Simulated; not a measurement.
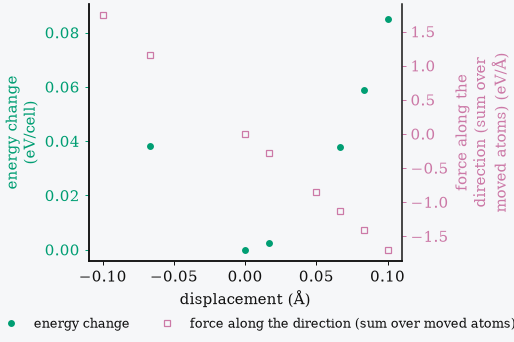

The picture above shows the energy change and force along the direction (sum over moved atoms) against displacement for Te₂Mo, space group P6_3/mmc (No. 194).

Starting cell:
```xyz
6
Lattice="3.5182 0.0000 0.0000 -1.7591 3.0469 0.0000 0.0000 0.0000 13.9736" Properties=species:S:1:pos:R:3 pbc="T T T"
Te    0.0000    2.0312    8.6776
Te    1.7591    1.0156    1.6908
Te    0.0000    2.0312   12.2828
Te    1.7591    1.0156    5.2960
Mo    0.0000    2.0312    3.4934
Mo    1.7591    1.0156   10.4802
```

Computed with an electronic-structure code: one atom of a crystal moved along a line, all else fixed, by plane-wave density functional theory with PAW datasets, free energies less that of the undisturbed cell; scalar-relativistic. Level: r2SCAN, no spin polarisation.

- wave cutoff: 500 eV
- k mesh: 12×12×2
- occupations: Gaussian
- smearing width: 0.05 eV
- k shift: (0, 0, 0) (mesh steps)
- start: as given
- moved atom: 5
- direction: (0.5774, 0.5774, 0.5774) (Cartesian unit vector)

The points at displacement −0.0333 Å and 0.0333 Å are left out of the plot. What values does the calculation give there?

| displacement (Å) | energy change (eV/cell) | force along the direction (sum over moved atoms) (eV/Å) |
| --- | --- | --- |
| −0.0333 | 0.0095 | 0.57 |
| 0.0333 | 0.0095 | −0.57 |

Keep in mind: reference crystal is not relaxed.

Time and hardware: 10 of the runs behind this (r2SCAN single point; inputs of 6 atoms) took 31 s to 3.9 min of wall time each (median 3.2 min), on 2 threads of Intel Xeon at 2.5 GHz (Skylake/Cascade Lake). Launch command: `dft run input.yaml --threads 2 --pin off --max-ram 5120MiB --backend cpu --events-out ev --progress --plain --runs-dir out`. The hosts were shared, so the times are rough. The program was a development build.
